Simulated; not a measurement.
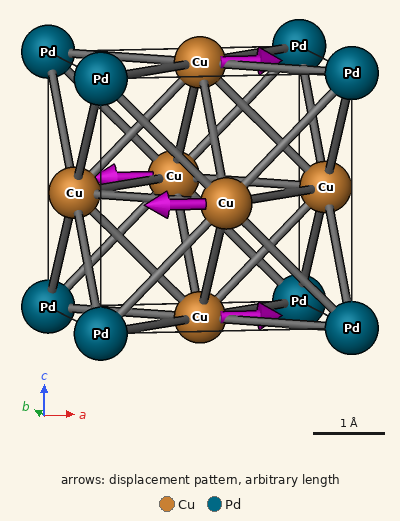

Normal modes of solid Cu3Pd, at the zone centre. The optical levels lie at 155 (×3), 190 (×3), 260 (×3) cm⁻¹. One mode is drawn. The purple arrows are the displacements of the atoms (eigenvector over the root of the mass), of arbitrary overall length and sign. Style: ball-and-stick. Shown: the cell of the calculation, slightly off an axis.

Method: DFT LDA, scalar-relativistic, plane waves, PAW. (plane-wave cutoff 420 eV; k-point mesh 12 × 12 × 12; occupations fermi dirac; smearing width 0.15 eV; no spin polarisation)

The frequencies depend somewhat on the k-mesh and the smearing.

To which level does it belong?

The level at 190 cm⁻¹. This is the T₂u mode (triply degenerate; one member of the set is drawn), optical level 2 of 3, counted from below, silent by symmetry (neither infrared- nor Raman-active). The Pd atoms stay at rest; atoms of one kind move against one another, with no net shift of their sublattice.

Time and hardware: a run of the LDA phonon calculation behind this needed 7.3 min (wall time) on one thread of Intel Xeon Platinum 8375C (Ice Lake), with a peak memory of 2.2 GiB. The host was shared with other jobs. The program was a development build.
